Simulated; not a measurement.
## Ti$_{8}$H$_{2}$O$_{17}$: geometry relaxation (part 2 of 3)

Ti$_{8}$H$_{2}$O$_{17}$ (slab, 27 atoms in the cell); DFT PBE+D3(BJ), scalar-relativistic, plane waves, PAW, no spin polarisation; cutoff 420 eV, 2×3×1 k-mesh, Gaussian smearing of 0.05 eV. The structure derives from an entry of the Crystallography Open Database. The input holds or restrains some coordinates. It belongs to a series of runs on one base structure; here: 1 H2O a cell, donor, over a top O site.

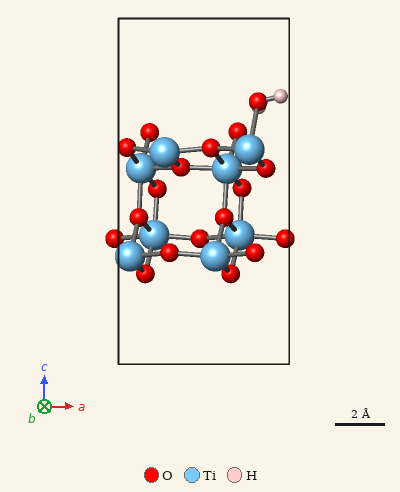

The geometry at step 39 of the log (ball-and-stick view of the cell of the calculation, with the vacuum cut short, along the b axis).

Log, continued:
```
relax step  31: F+E_penalty+E_count = -29709.73078181 eV  Δ(F+E_penalty+E_count) = -2.056e-2 eV  max|allowed force component| = 2.404e-1 eV/Å  Δτ_max = 0.2000 Å  (6 SCF iters, dr2 threshold 1.00e-4 eV, accepted)
SCF 32 converged in 7 iterations: F = -29709.742184 eV  dr2 = 7.86e-6
relax step  32: F+E_penalty+E_count = -29709.74218449 eV  Δ(F+E_penalty+E_count) = -1.140e-2 eV  max|allowed force component| = 2.293e-1 eV/Å  Δτ_max = 0.2000 Å  (7 SCF iters, dr2 threshold 8.24e-6 eV, accepted)
SCF 33 converged in 8 iterations: F = -29709.750413 eV  dr2 = 1.61e-6
relax step  33: F+E_penalty+E_count = -29709.75041304 eV  Δ(F+E_penalty+E_count) = -8.229e-3 eV  max|allowed force component| = 5.516e-1 eV/Å  Δτ_max = 0.1950 Å  (8 SCF iters, dr2 threshold 7.50e-6 eV, accepted)
SCF 34 converged in 5 iterations: F = -29709.762214 eV  dr2 = 7.75e-5
relax step  34: F+E_penalty+E_count = -29709.76221401 eV  Δ(F+E_penalty+E_count) = -1.180e-2 eV  max|allowed force component| = 3.018e-1 eV/Å  Δτ_max = 0.1312 Å  (5 SCF iters, dr2 threshold 1.00e-4 eV, accepted)
SCF 35 converged in 7 iterations: F = -29709.768924 eV  dr2 = 2.74e-6
relax step  35: F+E_penalty+E_count = -29709.76892365 eV  Δ(F+E_penalty+E_count) = -6.710e-3 eV  max|allowed force component| = 8.006e-2 eV/Å  Δτ_max = 0.1260 Å  (7 SCF iters, dr2 threshold 2.73e-5 eV, accepted)
SCF 36 converged in 10 iterations: F = -29709.776673 eV  dr2 = 5.31e-8
relax step  36: F+E_penalty+E_count = -29709.77667341 eV  Δ(F+E_penalty+E_count) = -7.750e-3 eV  max|allowed force component| = 1.331e-1 eV/Å  Δτ_max = 0.1427 Å  (10 SCF iters, accepted)
SCF 37 converged in 9 iterations: F = -29709.783668 eV  dr2 = 6.03e-8
relax step  37: F+E_penalty+E_count = -29709.78366829 eV  Δ(F+E_penalty+E_count) = -6.995e-3 eV  max|allowed force component| = 6.944e-1 eV/Å  Δτ_max = 0.1907 Å  (9 SCF iters, accepted)
SCF 38 converged in 5 iterations: F = -29709.798572 eV  dr2 = 6.20e-5
relax step  38: F+E_penalty+E_count = -29709.79857187 eV  Δ(F+E_penalty+E_count) = -1.490e-2 eV  max|allowed force component| = 9.654e-1 eV/Å  Δτ_max = 0.1913 Å  (5 SCF iters, dr2 threshold 1.00e-4 eV, accepted)
SCF 39 converged in 7 iterations: F = -29709.843417 eV  dr2 = 7.47e-6
relax step  39: F+E_penalty+E_count = -29709.84341668 eV  Δ(F+E_penalty+E_count) = -4.484e-2 eV  max|allowed force component| = 5.045e-1 eV/Å  Δτ_max = 0.2000 Å  (7 SCF iters, dr2 threshold 1.00e-4 eV, accepted)
SCF 40 converged in 6 iterations: F = -29709.863750 eV  dr2 = 5.80e-5
relax step  40: F+E_penalty+E_count = -29709.86374967 eV  Δ(F+E_penalty+E_count) = -2.033e-2 eV  max|allowed force component| = 9.626e-1 eV/Å  Δτ_max = 0.1919 Å  (6 SCF iters, dr2 threshold 6.95e-5 eV, accepted)
SCF 41 converged in 7 iterations: F = -29709.901502 eV  dr2 = 1.26e-5
relax step  41: F+E_penalty+E_count = -29709.90150218 eV  Δ(F+E_penalty+E_count) = -3.775e-2 eV  max|allowed force component| = 2.945e-1 eV/Å  Δτ_max = 0.2000 Å  (7 SCF iters, dr2 threshold 1.00e-4 eV, accepted)
SCF 42 converged in 7 iterations: F = -29709.911627 eV  dr2 = 6.58e-6
relax step  42: F+E_penalty+E_count = -29709.91162739 eV  Δ(F+E_penalty+E_count) = -1.013e-2 eV  max|allowed force component| = 1.942e-1 eV/Å  Δτ_max = 0.2000 Å  (7 SCF iters, dr2 threshold 8.11e-6 eV, accepted)
SCF 43 converged in 8 iterations: F = -29709.917864 eV  dr2 = 9.46e-7
relax step  43: F+E_penalty+E_count = -29709.91786368 eV  Δ(F+E_penalty+E_count) = -6.236e-3 eV  max|allowed force component| = 1.722e-1 eV/Å  Δτ_max = 0.1078 Å  (8 SCF iters, dr2 threshold 3.53e-6 eV, accepted)
SCF 44 converged in 6 iterations: F = -29709.918244 eV  dr2 = 5.11e-6
relax step  44: F+E_penalty+E_count = -29709.91824375 eV  Δ(F+E_penalty+E_count) = -3.801e-4 eV  max|allowed force component| = 1.004e-1 eV/Å  Δτ_max = 0.0431 Å  (6 SCF iters, dr2 threshold 1.29e-5 eV, accepted)
SCF 45 converged in 7 iterations: F = -29709.920625 eV  dr2 = 1.16e-6
relax step  45: F+E_penalty+E_count = -29709.92062523 eV  Δ(F+E_penalty+E_count) = -2.381e-3 eV  max|allowed force component| = 2.925e-2 eV/Å  Δτ_max = 0.0601 Å  (7 SCF iters, dr2 threshold 3.43e-6 eV, accepted)
iter 1 solved again at ethr=5.71e-10 eV; its pass at ethr=3.10e-3 eV (dr2=1.14e-6 eV) is discarded
SCF iter   1: F=—  HF=-29709.920561 eV  |F-HF|=—  |Δ(HF+E_count)|=         —  Δρ=1.13e-5  dr2=1.15e-6  ethr=5.71e-10  p=0.014 e·Å  D=2.57e-3 V/Å  ΔV_dip=-0.06 eV  dr2_dipole=9.84e-12  V_vac-E_F(+/−)=5.62/5.68 eV  ⟨swp⟩=1.0  Hψ=1208  notcnv=0
efield: sawtooth ramp at fractional position 0.9901 (handed on by an earlier solve), width 0.0400; the density the first Hamiltonian is built on has a dipole p = 0.014 e·Å; the dipole correction subtracts the counter field D = 2.57e-3 V/Å, which shifts the + side's vacuum level by -0.06 eV against the − side's; the planar-averaged density in the ramp window peaks in size at 5.8e-6 e/Å³
preconditioner: auto → Resta (q_TF=auto, 2.103 Å⁻¹)  ε∞=3.1  [insulator: Δε(μ)=2.090 eV  Ē_g=9.598 eV  σ=0.050 eV  W_gap=1.00  n_scr=152 (ndim 8)  ℏωp=14.0 eV  f_vac=0.660  D(μ)=0.00/eV (n_scr^D=0)  ε∞_Penn≈3.1  vacuum switching on, ρ_ref=6.7e-3 e/Å³]
SCF iter   2: F=—  HF=-29709.920626 eV  |F-HF|=—  |Δ(HF+E_count)|=   6.50e-5  Δρ=1.10e-5  dr2=1.34e-6  ethr=5.71e-10  p=0.014 e·Å  D=2.57e-3 V/Å  ΔV_dip=-0.06 eV  dr2_dipole=5.68e-9  V_vac-E_F(+/−)=5.62/5.68 eV  ⟨swp⟩=2.0  Hψ=828  notcnv=0
SCF iter   3: F=—  HF=-29709.920626 eV  |F-HF|=—  |Δ(HF+E_count)|=   9.60e-8  Δρ=4.11e-6  dr2=1.64e-7  ethr=5.71e-10  p=0.014 e·Å  D=2.56e-3 V/Å  ΔV_dip=-0.06 eV  dr2_dipole=5.02e-11  V_vac-E_F(+/−)=5.62/5.68 eV  ⟨swp⟩=2.0  Hψ=640  notcnv=0
SCF iter   4: F=—  HF=-29709.920626 eV  |F-HF|=—  |Δ(HF+E_count)|=   1.02e-7  Δρ=3.22e-6  dr2=1.13e-7  ethr=5.00e-11  p=0.013 e·Å  D=2.56e-3 V/Å  ΔV_dip=-0.06 eV  dr2_dipole=2.40e-9  V_vac-E_F(+/−)=5.62/5.68 eV  ⟨swp⟩=9.2  Hψ=3101  notcnv=0
SCF iter   5: F=-29709.920626 eV  HF=-29709.920626 eV  |F-HF|=1.51e-9  |Δ(HF+E_count)|=   1.15e-8  Δρ=7.80e-7  dr2=4.49e-9  ethr=5.00e-11  p=0.013 e·Å  D=2.56e-3 V/Å  ΔV_dip=-0.06 eV  dr2_dipole=2.19e-10  V_vac-E_F(+/−)=5.62/5.68 eV  ⟨swp⟩=9.0  Hψ=3017  notcnv=0
SCF 46 converged in 5 iterations: F = -29709.920626 eV  dr2 = 4.49e-9
relax step  46: F+E_penalty+E_count = -29709.92062592 eV  Δ(F+E_penalty+E_count) = -6.920e-7 eV  max|allowed force component| = 2.918e-2 eV/Å  Δτ_max = 0.0000 Å  (5 SCF iters, accepted)
```

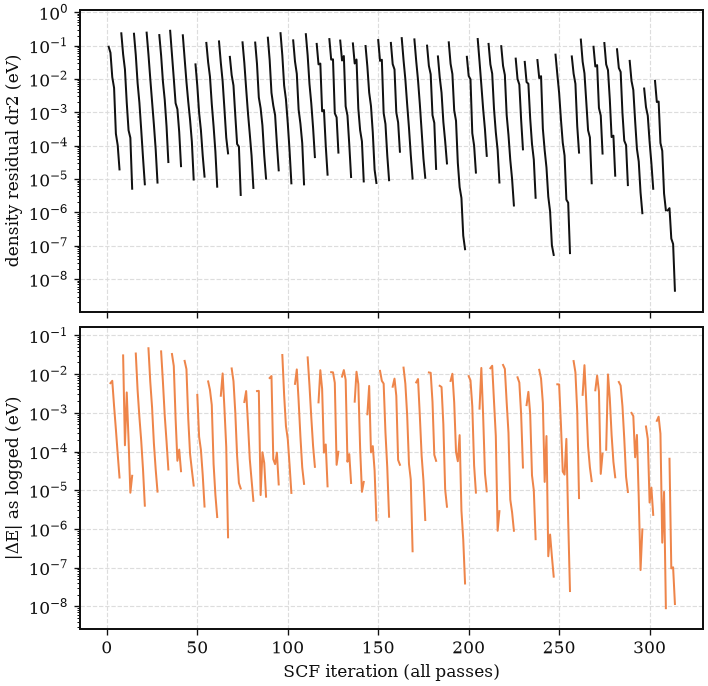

Convergence of the self-consistent field: density residual dr2 and size of the energy change against the SCF iteration. The dotted lines part the SCF passes of the relaxation: geometry steps, rejected trials and re-solves on a re-selected basis. The 46 passes take 5 to 10 iterations each, 314 in all.

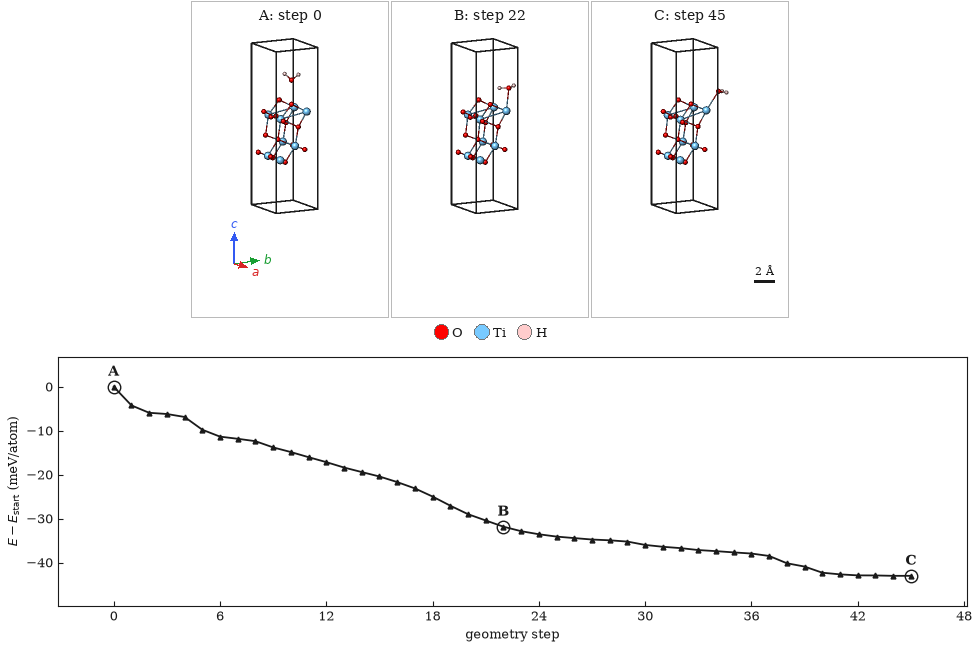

Frames of the restrained relaxation (ball-and-stick view of the cell of the calculation, with the vacuum cut short (origin shifted), seen slightly off an axis) above the curves, on which the letters mark them (the first geometry is step 0 here and step 1 in the log).

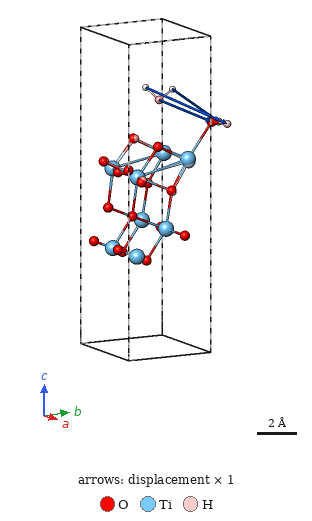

Start (faint) and end (solid) with the displacements as blue arrows, at true length (ball-and-stick view of the cell of the calculation, with the vacuum cut short (origin shifted), seen slightly off an axis). H26 moves most: 4.64 Å. By element the largest moves are H 4.64 Å, O 3.16 Å, Ti 0.14 Å. The lattice vectors keep their values. Among the contacts that change: Ti22–O25 3.668 → 2.295 Å, O14–Ti22 1.777 → 1.854 Å, O12–Ti16 2.104 → 2.034 Å, Ti16–O19 2.006 → 2.066 Å. New near contacts form: Ti22–O25 (3.67 → 2.29 Å). Among the angles that change: Ti16–Ti22–O18 149.3° → 138.9°, O14–Ti22–O18 102.8° → 94.8°, O18–Ti22–O24 171.0° → 177.0°. Over 45 geometry steps the energy falls by 43.0 meV per atom. Largest force component left free by the constraints: 1.5 eV/Å at the start, 0.029 eV/Å at the end. (Atoms are counted from 1 in the order of the input.)

```
WARN: The output density's exchange-correlation potential varies sharply where the density is thin. Do not read a vacuum level from v_tot or v_xc, or from such a field of the output density. On a cell that repeats whose density bears no net charge and no dipole along the vacuum's axis use v_es (v_loc + v_h of the components); under efield.dipole_correction with no amplitude use v_es + v_field, which holds any external_charges[].barrier, or the levels of the report's work_function block, which leave it out; under a non-zero efield.amplitude the vacuum is tilted and has no level; on a cell that repeats and bears such a dipole with no correction it is tilted too, and efield.dipole_correction with no amplitude gives each side of its ramp a level where efield: is served; in a cell that repeats whose density bears a net charge (total_charge, or a fill off its count) it is curved and has none; of a slab under crystal.periodic whose density bears no net charge use v_es, which has a level on each side, short of where the two are joined; of another it falls or rises all the way out and has none; of a slab beside external_charges read slab_vacuum_level instead, which it has where they leave it neutral. The grid or the basis barely resolves most such structure, and the values can differ between equally converged runs; as a rule a tighter scf.convergence.dr2_threshold does not remove it. Where the density itself ripples (under the LDA too) a higher basis.ecutwfc lessens it. The files hold the spikes' plane waves up to the density's cutoff. Files: v_tot_of_output_density and the like, and their columns of v_z.tsv (output.write_potential); v_xc_of_output_density and the like, and their columns of v_comp_z.tsv (output.write_potential_components). Measured: with its Gaussian average of σ = 0.25 Å subtracted twice, the exchange-correlation potential is over 0.1 eV at 253 of the grid points where the equally averaged density (valence and model cores) is under 1e-3 e/Å³, and 0.257 eV at the most among them, at an averaged density of 7.8e-7 e/Å³. The input density's (outcome.potential() and, of a run that writes arrays, v_tot and v_xc) is over 0.1 eV, so measured, at 215 points of its own thin density, 0.372 eV at the most. See output.write_potential in the manual, Limitations
SCF converged after 5 iterations
Free energy (F): -29709.920626 eV
Harris-Foulkes:  -29709.920626 eV  (|F-HF|=1.51e-9)
Internal energy: -29709.920626 eV  (E = F + TS)
E sigma→0 (E₀):  -29709.920626 eV
Fermi energy:    -1.399655 eV
Dipole field:    D = 0.002546 V/Å  (p = 0.013425 e·Å, saw-weighted, corrected)
Work function:   Φ+ = 5.6170 eV   Φ− = 5.6793 eV
Levels:          The Fermi level and band energies are counted from a zero that moves with the ramp; work functions are not
--- Per-component energies (eV) ---
  E_band       = -3794.324386
  E_kinetic    = 5168.121084
  E_local      = -203860.006067  (includes V_loc(G=0)·N_el)
  E_nonlocal   = 841.708477
  E_hartree    = 99298.518483
  E_xc         = -2053.780498
  E_vxc        = -2600.886369  (∫ρ·V_xc dr)
  E_paw        = -11047.036375  (= ΣΔE_a)
  E_vpaw       = -1941.031197  (= ΣTr[D̂ρ^β])
  E_aug_tail   = 0.040158  (compensation charges beyond the density's cutoff)
  E_efield     = 0.000017  (sawtooth field / dipole correction)
  E_vefield    = 0.687289  (∫n·V_field dr)
  E_ewald      = 81946.491391
  E_disp       = -3.977296  (pairwise vdW)
  E_smearing   = -0.000000  (= −TS)
  E_closure    = -0.000000  (closes the sum)
  Σ components = -29709.920626   (vs F -29709.920626, Δ=0.00e0)
--- Forces (eV/Å), atoms counted from 1 ---
  atom   1  O      0.00201912    -1.60720184     1.08545508
  atom   2  O     -0.00145028    -1.55660749     1.10893981
  atom   3  Ti    -0.00889947     4.03242324     2.00839996
  atom   4  Ti     0.00845442     3.98190357     2.00623259
  atom   5  O      0.00409017     0.21476736    -1.08865443
  atom   6  O     -0.00377590     0.20507198    -1.08693466
  atom   7  O      0.02167858     0.35238001     0.00661097
  atom   8  O     -0.02244791     0.33107473     0.09120690
  atom   9  Ti     0.02672455    -2.19474193    -2.31774084
  atom  10  Ti    -0.03469142    -2.05478374    -1.66061733
  atom  11  O      0.05923539    -0.86648507    -0.04834356
  atom  12  O     -0.05695838    -0.84582925    -0.11151325
  atom  13  O      0.00116563     0.00064727     0.00267362
  atom  14  O      0.01298154     0.01371642     0.00338900
  atom  15  Ti     0.01153214    -0.01542950     0.00967215
  atom  16  Ti    -0.01989898    -0.00357552     0.01528745
  atom  17  O      0.00479985     0.00104879    -0.00338447
  atom  18  O      0.01339778     0.01339232    -0.00373357
  atom  19  O      0.00580326     0.00237420     0.00830743
  atom  20  O      0.01763377     0.02374789    -0.01795065
  atom  21  Ti     0.01050933     0.02063040    -0.00829153
  atom  22  Ti    -0.02106158    -0.02910533     0.00821762
  atom  23  O     -0.00978028    -0.02918046     0.00489143
  atom  24  O     -0.01573936     0.01707206    -0.01827814
  atom  25  O     -0.01885125     0.02328958     0.00052178
  atom  26  H      0.00470186    -0.00479335    -0.00494232
  atom  27  H      0.00881656    -0.02578847     0.01058106
  max |Σ_I F_I| component: 1.79e-5 eV/Å
--- Band table (eV) ---
  k-point 0: bands = ["-59.1868", "-59.1816", "-59.0247", "-59.0178", "-58.9642", "-58.8603", "-58.7380", "-58.7269", "-35.5486", "-35.5434", "-35.5173", "-35.5114", "-35.4748", "-35.4095", "-35.3954", "-35.3832", "-35.3568", "-35.2970", "-35.2769", "-35.2680", "-35.2461", "-35.2432", "-35.1713", "-35.1181", "-35.0592", "-35.0489", "-35.0422", "-35.0109", "-35.0073", "-34.9941", "-34.9335", "-34.9228", "-22.1736", "-20.0641", "-19.7784", "-19.5416", "-19.2362", "-19.1056", "-19.0458", "-18.9857", "-18.8309", "-18.8169", "-18.7548", "-18.7245", "-18.6886", "-18.4897", "-18.3837", "-17.6342", "-17.6179", "-9.7686", "-7.1239", "-7.1146", "-6.9020", "-6.8773", "-6.8299", "-6.7357", "-6.6647", "-6.5357", "-6.4436", "-6.4313", "-6.3444", "-6.3001", "-6.1723", "-6.1393", "-6.0224", "-5.9367", "-5.8573", "-5.6388", "-5.5930", "-5.4406", "-5.1986", "-5.0997", "-5.0646", "-4.9537", "-4.9247", "-4.8968", "-4.7966", "-4.6599", "-4.6191", "-4.4798", "-4.4630", "-4.4276", "-4.3727", "-4.1741", "-4.0238", "-3.9057", "-3.8902", "-3.6677", "-3.6363", "-3.5701", "-3.4724", "-3.4122", "-3.3658", "-3.2964", "-3.1397", "-2.9747", "-2.7604", "-2.7533", "-2.6630", "-2.4447", "-0.3546", "0.2434", "0.3008", "0.3722", "0.4169", "0.5430", "0.6912", "0.7080", "0.7904", "0.8444", "0.9631", "0.9762", "1.0566", "1.0708", "1.2061", "1.2183", "1.2535", "1.3561", "1.4122", "1.5412", "1.5850", "1.6504", "1.8159", "1.9429", "2.0544", "2.1820", "2.4707"]
  k-point 1: bands = ["-59.1863", "-59.1815", "-59.0202", "-59.0173", "-58.9677", "-58.8619", "-58.7384", "-58.7272", "-35.5476", "-35.5425", "-35.5119", "-35.4822", "-35.4538", "-35.4113", "-35.3832", "-35.3677", "-35.3526", "-35.3031", "-35.2897", "-35.2636", "-35.2510", "-35.2425", "-35.1720", "-35.1415", "-35.0767", "-35.0502", "-35.0469", "-35.0225", "-35.0097", "-34.9924", "-34.9435", "-34.9275", "-22.1703", "-19.9097", "-19.6812", "-19.5457", "-19.3335", "-19.1134", "-19.0544", "-18.9802", "-18.8411", "-18.8223", "-18.7883", "-18.7490", "-18.6951", "-18.5476", "-18.3860", "-17.6655", "-17.6196", "-9.7698", "-7.1250", "-7.0910", "-6.9002", "-6.8694", "-6.8077", "-6.7609", "-6.6779", "-6.6021", "-6.4485", "-6.4154", "-6.3425", "-6.2778", "-6.1775", "-6.1011", "-5.9921", "-5.9217", "-5.8457", "-5.6111", "-5.6043", "-5.5607", "-5.2525", "-5.2124", "-5.1381", "-4.9614", "-4.9384", "-4.9051", "-4.8300", "-4.7604", "-4.6310", "-4.4033", "-4.3394", "-4.2176", "-4.1488", "-3.9524", "-3.9254", "-3.8362", "-3.7137", "-3.6824", "-3.6408", "-3.5990", "-3.5678", "-3.4619", "-3.4325", "-3.3203", "-3.2561", "-2.9983", "-2.8396", "-2.8049", "-2.7863", "-2.5150", "-0.2957", "0.2469", "0.3295", "0.4269", "0.4534", "0.5501", "0.5924", "0.6716", "0.8275", "0.8836", "0.9126", "0.9727", "1.0108", "1.0468", "1.1228", "1.1682", "1.2164", "1.3352", "1.3765", "1.5592", "1.6624", "1.7022", "1.8510", "1.9416", "2.0843", "2.2064", "2.3693"]
```

Cost: the PBE+D3(BJ) relaxation behind this (27 atoms in its input) took 9.9 min (wall time) on 8 threads of Intel Xeon Platinum 8259CL (Skylake/Cascade Lake), with a peak memory of 2.3 GiB. Launch command: `dft run input.yaml --threads 8 --pin off --max-ram 20480MiB --backend cpu --events-out ev --progress --plain --runs-dir out`. The host was shared with other jobs. The program was a development build.
